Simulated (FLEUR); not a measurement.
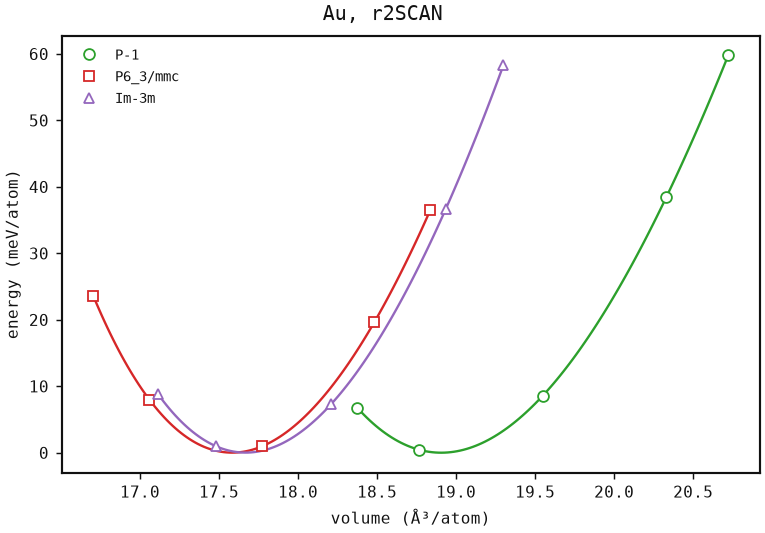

Figure. Energy against volume, with one curve for each structure, for Au. Each energy curve has its own zero, so the curves don't rank the structures.

Settings that differ: P-1: k mesh 10×10×6; P6_3/mmc: k mesh 11×11×6; Im-3m: k mesh 11×11×11.

The fitted equilibrium volumes, smallest first, are P6_3/mmc 17.583, Im-3m 17.669, P-1 18.906 Å³/atom. The fitted bulk moduli, smallest first, are P-1 136.0, Im-3m 151.0, P6_3/mmc 153.2 GPa.

How it was computed, with FLEUR MaX-R8.1 (later development tree): all-electron LAPW DFT, no spin polarisation; energies at scaled volumes of the given cell, shape and fractions fixed, counted from the fit's minimum, third-order Birch-Murnaghan fit. Level: r2SCAN.

- occupations: Fermi–Dirac
- smearing width: 0.05 eV
- potentials: all electron

Limits of the calculation: spin-orbit coupling left out, heavy elements; the atomic fractions, and in a volume scan the shape, are frozen while scaling, which makes layered, chain and framework solids too stiff.
